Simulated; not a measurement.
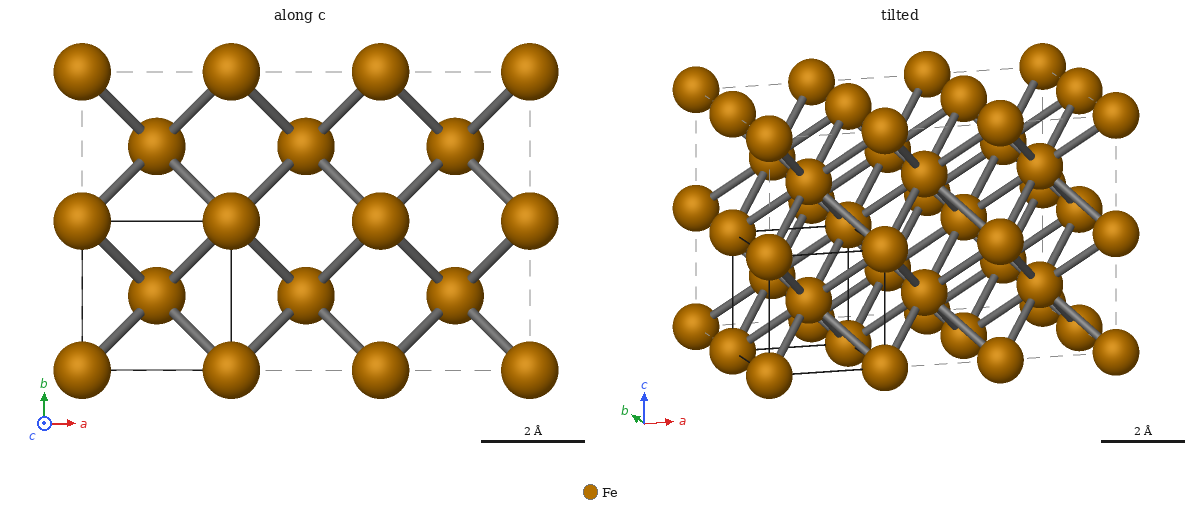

The structure above is drawn in ball-and-stick style and viewed along the c axis and slightly off an axis. The picture spans 3×2×2 cells, one conventional unit cell being drawn with solid lines.

Fe, space group Im-3m (No. 229), a = 2.92 Å, b = 2.92 Å, c = 2.92 Å, α = 90.00°, β = 90.00°, γ = 90.00°.

Electronic-structure method: DFT PBE, scalar-relativistic, plane waves, PAW. Parameters: a basis cut at 420 eV, k-points about 0.15 Å⁻¹ apart, Gaussian smearing of 0.1 eV, collinear spins. The state is ferromagnetic, in a cell of 1 atoms.

Question: What does the calculation say: metal or gapped?

Answer: A metal: bands cross the Fermi level.

Question: What pressure does the calculation give for this cell?

Answer: The computed pressure is -14.0 GPa (stretched: it would shrink).

The structure comes from a structure as deposited in the Crystallography Open Database. The cell was then strained or its atoms displaced on purpose. The program was used for an electronic-structure calculation on it.

At this level of theory the cell isn't at rest (stretched, at -14 GPa), so its distances can differ from those at equilibrium, the more so the softer the solid, and its magnetic state may change on relaxation.

Time and hardware: a run of the PBE single point behind this took 9.9 s on one thread of Arm Neoverse V1. Command: `dft run input.yaml --threads 1 --pin off --max-ram 2560MiB --backend cpu --events-out ev --progress --plain --runs-dir out`. The host was shared, so the time is rough. The program was a development build.
